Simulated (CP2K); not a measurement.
**Energy of Ta$_{2}$C along an even scaling of the cell**

System: Ta$_{2}$C (P-3m1, 3 atoms in the cell).
Method: Kohn-Sham DFT of a periodic cell, PBEsol, GTH-PBE with UZH-TZVP basis, no spin polarisation (CP2K 2026.2).

The 6 runs differ only in the geometry, by an even scaling of the cell at fixed fractional positions. The structure derives from an entry of the Crystallography Open Database.

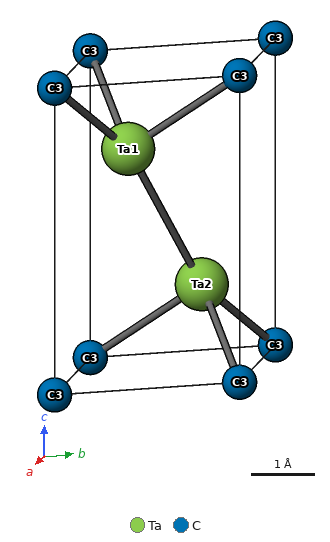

Figure 1. The structure of run 4 (ball-and-stick view of the cell of the calculation, seen slightly off an axis; atoms are numbered from 1 in the order of the input). An atom can appear more than once, as a periodic image.

**Input of run 4**
```
&GLOBAL
  PROJECT ta2c_eos
  RUN_TYPE ENERGY_FORCE
  PRINT_LEVEL LOW
&END GLOBAL
&FORCE_EVAL
  METHOD QS
  STRESS_TENSOR ANALYTICAL
  &DFT
    BASIS_SET_FILE_NAME BASIS_MOLOPT_UZH
    POTENTIAL_FILE_NAME POTENTIAL_UZH
    WFN_RESTART_FILE_NAME previous-RESTART.kp
    &MGRID
      CUTOFF 450
      REL_CUTOFF 60
      NGRIDS 5
    &END MGRID
    &QS
      METHOD GPW
      EPS_DEFAULT 1.0E-10
    &END QS
    &KPOINTS
      SCHEME MONKHORST-PACK 10 10 6
      GAMMA_CENTERED T
      SYMMETRY T
      SYMMETRY_BACKEND SPGLIB
    &END KPOINTS
    &SCF
      SCF_GUESS RESTART
      EPS_SCF 1.0E-6
      MAX_SCF 100
      ADDED_MOS 18
      CHOLESKY OFF
      EPS_EIGVAL 1.0E-7
      &DIAGONALIZATION ON
        ALGORITHM STANDARD
      &END DIAGONALIZATION
      &MIXING ON
        METHOD BROYDEN_MIXING
        ALPHA 0.4
        BETA 1.5
        NBUFFER 8
      &END MIXING
      &SMEAR ON
        METHOD FERMI_DIRAC
        ELECTRONIC_TEMPERATURE [K] 580.226
      &END SMEAR
    &END SCF
    &XC
      &XC_FUNCTIONAL
        &GGA_X_PBE_SOL
        &END GGA_X_PBE_SOL
        &GGA_C_PBE_SOL
        &END GGA_C_PBE_SOL
      &END XC_FUNCTIONAL
    &END XC
    &PRINT
      &KPOINTS ON
      &END KPOINTS
      &MULLIKEN ON
      &END MULLIKEN
      &MO ON
        ENERGIES T
        OCCUPATION_NUMBERS T
        &EACH
          QS_SCF 0
        &END EACH
        ADD_LAST NUMERIC
      &END MO
    &END PRINT
  &END DFT
  &SUBSYS
    &CELL
      ABC 3.1264694736 3.1264694736 4.9791585706
      ALPHA_BETA_GAMMA 90.0000000000 90.0000000000 119.9999999999
      PERIODIC XYZ
    &END CELL
    &COORD
      SCALED
      Ta  0.6666666667 0.3333333333 0.7479900000
      Ta  0.3333333333 0.6666666667 0.2520100000
      C   0.0000000000 0.0000000000 0.0000000000
    &END COORD
    &KIND Ta
      BASIS_SET TZVP-MOLOPT-PBE-GTH-q13
      POTENTIAL GTH-PBE-q13
    &END KIND
    &KIND C
      BASIS_SET TZVP-MOLOPT-PBE-GTH-q4
      POTENTIAL GTH-PBE-q4
    &END KIND
    &PRINT
      &ATOMIC_COORDINATES ON
      &END ATOMIC_COORDINATES
      &CELL ON
      &END CELL
    &END PRINT
  &END SUBSYS
  &PRINT
    &FORCES ON
    &END FORCES
    &STRESS_TENSOR ON
    &END STRESS_TENSOR
  &END PRINT
&END FORCE_EVAL
```

Command:
```bash
OMP_NUM_THREADS=1 cp2k.psmp -i ta2c_eos.inp -o ta2c_eos.out
```

Run 2 has the same physical settings and fractional positions; its lattice vectors (Å) are:
```
   3.063923    0.000000    0.000000
  -1.531962    2.653435    0.000000
   0.000000    0.000000    4.879549
```

**Results, with one run withheld**

```tsv
run	volume per atom (Å³)	free energy per atom, from the lowest run given (meV)	pressure (GPa)
1	12.948	30.96	16.05
2	13.223	?	?
3	13.499	0.00	2.42
4	14.050	11.37	−8.65
5	14.325	30.39	−13.39
6	14.601	57.15	−17.65
```

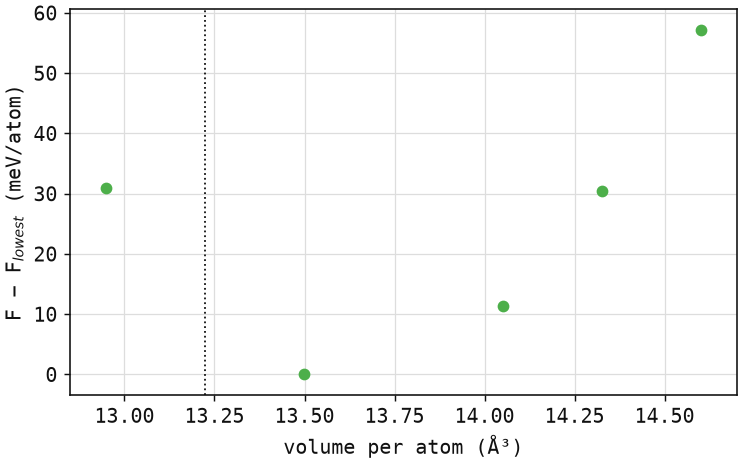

Figure 2. Free energy per atom of the runs given; the dotted line marks run 2.

Estimate the energy of run 2 from the others.

A cubic polynomial in V^(−2/3) (the Birch–Murnaghan form), fitted to the 5 runs given, misses them by at most 0.02 meV per atom. With x = V^(−2/3) − 0.17328 Å⁻², it reads F = 3.3247 − 3870.7 x + 8.9956e+05 x² + 4.3187e+05 x³ (meV per atom). At run 2 it gives 9.64 meV per atom, and the run itself gives 9.63. The slope of the fit gives a pressure −dF/dV of 8.90 GPa there, and the run prints 8.89 GPa. The fit has its minimum at 13.610 Å³ per atom, where V d²F/dV² gives 291 GPa. Cell shape and fractional positions are held, so this is the stiffness under even scaling; the relaxed bulk modulus wasn't computed.

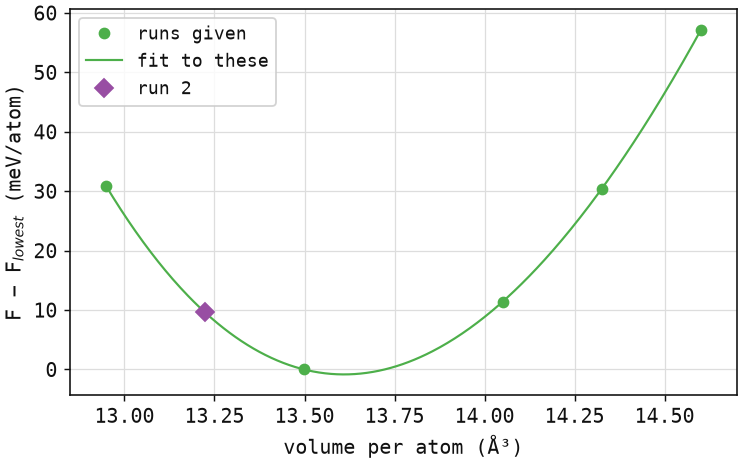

Figure 3. The fit and the withheld run.

**Some lines of the output (run 2)**
```
[...]
 CELL| Volume [angstrom^3]:                                            39.670350
 CELL_REF| Volume [angstrom^3]:                                        39.670350
                        Smear method:                                FERMI_DIRAC
  Step     Update method      Time    Convergence         Total energy    Change
  Fermi energy:                                                 0.51124161040655
  Total energy:                                              -121.96655889512471
  Total energy (extrapolated to T->0):                       -121.96642461054603
 MO| E(Fermi):            0.511242 a.u.         13.911592 eV
```

Notes: Spin–orbit coupling is left out, which matters for Ta.

Run times: 6 timed runs behind this (PBEsol single point; inputs of 3 atoms) took 96 s to 2.7 min of wall time each (median 2.4 min), on one thread of Arm Neoverse V2. The hosts were shared with other jobs, which can slow a run.
